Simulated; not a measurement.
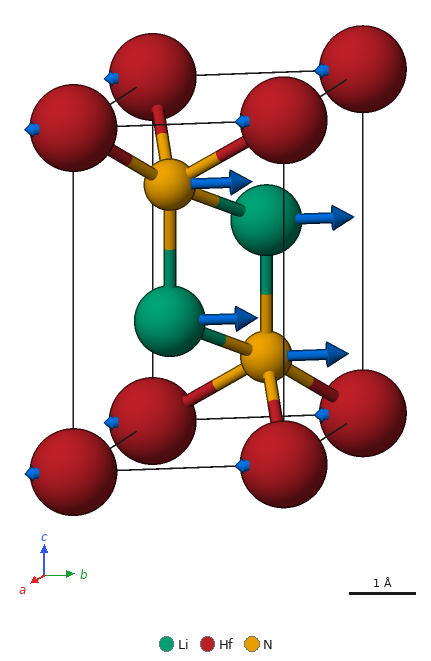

The lowest optical mode of crystalline Li2HfN2, space group P-3m1 (No. 164), at the zone centre. The blue arrows give the relative displacements of the atoms. Style: ball-and-stick. Shown: the cell of the calculation, slightly off an axis.

These are results of an electronic-structure code, DFT PBE, scalar-relativistic, plane waves, PAW, not measurements. Settings: plane-wave cutoff 420 eV; k-point mesh 9 × 9 × 6; occupations fixed; no spin polarisation.

Frequencies are those without the non-analytic (LO–TO) term.

Is the structure stable against all modes at this point?

Answer. Yes: this softest mode has a real frequency, and so have all others here. That speaks for this wave vector alone: the rest of the zone isn't judged here. This is the E_u mode (doubly degenerate; one member of the set is drawn) at 182 cm⁻¹, the lowest optical level, infrared-active by symmetry. The N and Li sublattices move against the Hf sublattice, along b; the kinetic energy is shared as N 55 %, Li 26 %, Hf 19 %. Its infrared intensity is 52 (D/Å)²/amu for the set.

Run time: the PBE phonon run behind this needed 3.8 min of wall time on one thread (processor not recorded). The program was a development build.
